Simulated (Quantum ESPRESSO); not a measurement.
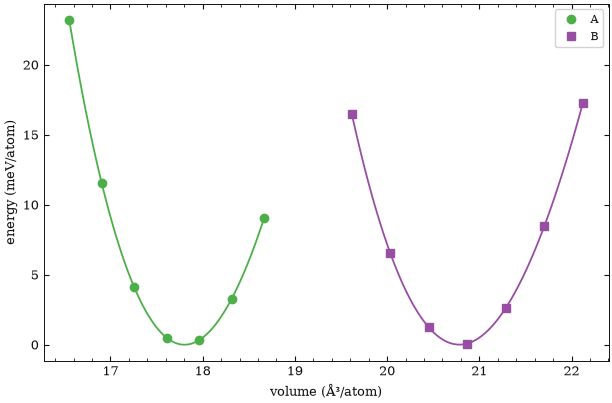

The figure compares two calculations of the energy against volume, each curve from its own zero. The first is for MgS, space group Fm-3m (No. 225).

The cell holds 2 atoms.

Method: plane-wave DFT, no spin polarisation; energies at scaled volumes of the given cell, shape and fractions fixed, counted from the fit's minimum, third-order Birch-Murnaghan fit (Quantum ESPRESSO 7.5). Level: PBE.

k mesh 9×9×9; occupations Fermi–Dirac; smearing width 0.05 eV; potentials SSSP 1.3 efficiency PBE; wave cutoff 748.3 eV; density cutoff 5987 eV.

In the second, Mg is replaced by Cd on all its sites, which gives CdS in the same structure. The second calculation uses wave cutoff 816.342 eV and k mesh 8×8×8.

Which of A and B is the second calculation, and what did the change do?

Answer. B. The equilibrium volume rises from 17.80 to 20.78 Å³/atom (+17 %) and the bulk modulus falls from 74.9 to 72.2 GPa (−3.6 %).

V0 and the bulk modulus come from third-order Birch–Murnaghan fits.

Two timed runs behind this (PBE equation of state; inputs of 2 atoms) needed 2.9 min of wall time each, on one thread of Arm Neoverse N1 or Intel Xeon 6975P-C (Granite Rapids). Launch command: `OMP_NUM_THREADS=1 pw.x -in pw.in > pw.out`. The hosts were shared with other jobs.
